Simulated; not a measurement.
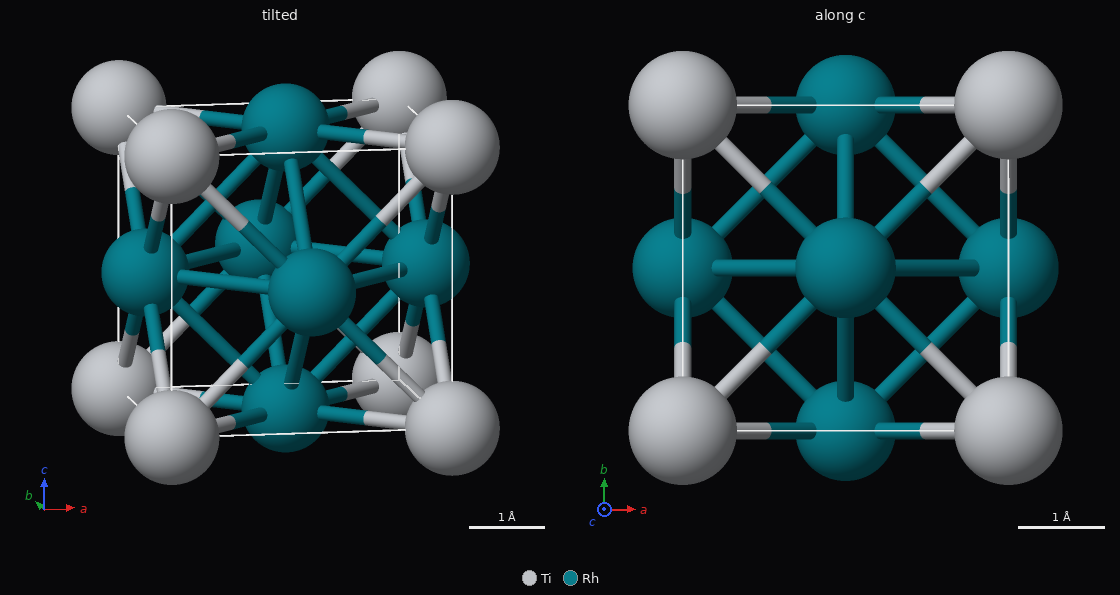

A ball-and-stick picture of a crystal structure, seen slightly off an axis and along the c axis. Lines trace the edges of the conventional unit cell. Cell: a = 3.82 Å, b = 3.82 Å, c = 3.82 Å, α = 90.00°, β = 90.00°, γ = 90.00°.

Origin of the cell: a structure as deposited in the Crystallography Open Database. Earlier steps of the study may have refined or changed the cell and positions. It went into a calculation with the program.

Question: Characterise what is shown.

Answer: The structure is one of TiRh3. The symmetry is that of Pm-3m (No. 221), on a primitive cubic lattice. The structure is of the kind named Cu₃Au (L1₂) type. The cell comprises 1 formula unit: 1 Ti, 3 Rh. Each Ti is bonded to twelve Rh in a cuboctahedral arrangement at about 2.7 Å. Rh is linked to eight Rh and four Ti in a cuboctahedral arrangement (about 2.7 Å to Rh, 2.7 Å to Ti). The bonds build a three-dimensional framework.

Electronic-structure method: DFT r2SCAN, scalar-relativistic, plane waves, PAW. Parameters: plane waves to 500 eV, k-points on a 12×12×12 grid, Gaussian smearing of 0.1 eV, no spin polarisation.

Question: Does it come out as a metal, or with a gap?

Answer: No gap: in this calculation bands cross the Fermi level.

Question: What net charge does each kind of atom have (Bader)?

Answer: Ti +1.56 e; Rh -0.52 e.

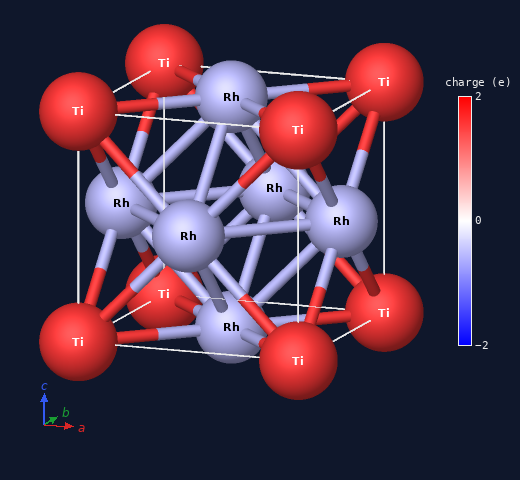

The atoms coloured by those charges. The run's cell of 4 atoms is drawn.

Question: Is this the optimised geometry for these settings?

Answer: Yes. All forces vanish to within 0.01 eV/Å. The pressure is 0.0 GPa, close to zero.

Timing: a run of the r2SCAN single point behind this (4 atoms in its input) took 89 s on one thread of Arm Neoverse V1, with a peak memory of 0.68 GiB. The command was `dft run input.yaml --threads 1 --pin off --max-ram 2560MiB --backend cpu --events-out ev --progress --plain --runs-dir out`. The host was shared with other jobs. The program was a development build.
